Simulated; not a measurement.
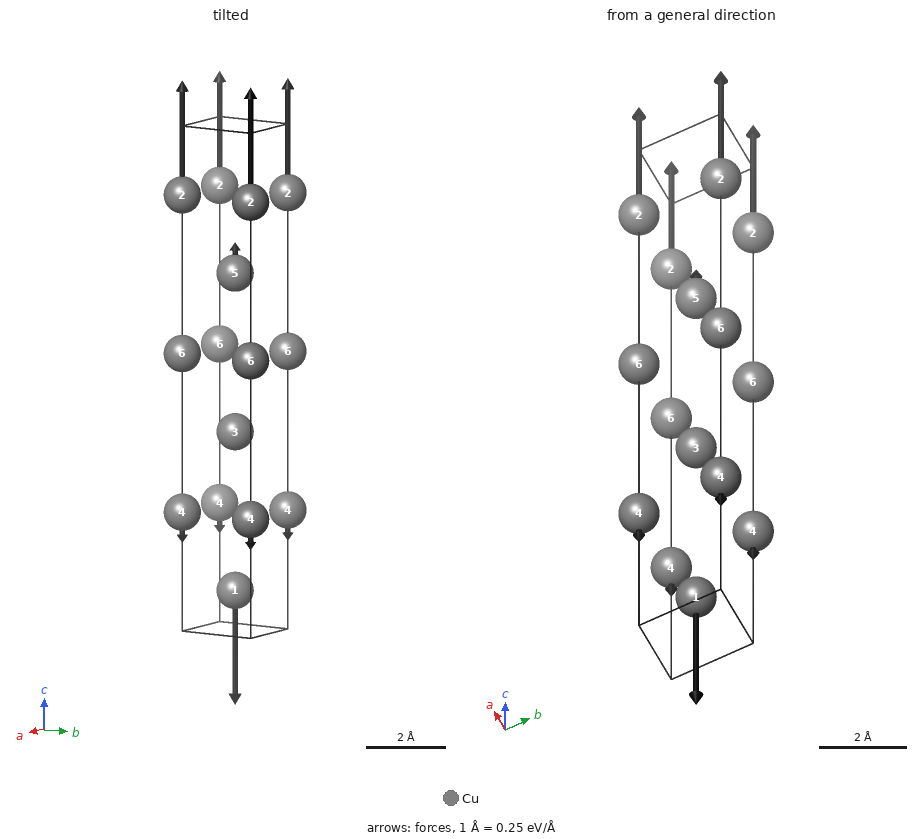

This spheres-only model is shown slightly off an axis and from a general direction. The edges of the simulation cell are marked. The arrows are the computed forces on the atoms.

System: Cu. Method used: DFT PBEsol, scalar-relativistic, plane waves, PAW. It ran with wavefunction cutoff 420 eV, a 20×20×4 k-point grid, Gaussian smearing of 0.15 eV, no spin polarisation.

Question: Has this structure been optimised to equilibrium?

Answer: No. The atoms still feel forces of up to about 0.63 eV/Å, far above a usual threshold of 0.01 to 0.03 eV/Å.

Question: Which atom has the biggest force on it?

Answer: Cu1 and Cu2, about 0.63 eV/Å.

Origin of the cell: a structure listed in the Materials Project. The crystal was then opened or pressed together across a cut. The program was used for an electronic-structure calculation on it.

Time and hardware: the PBEsol single point behind this (6 atoms in its input) took 22 s (wall time) on 2 threads of Intel Xeon Platinum 8559C (Emerald Rapids), with a peak memory of 1.3 GiB. The host was shared with other jobs. The program was a development build.
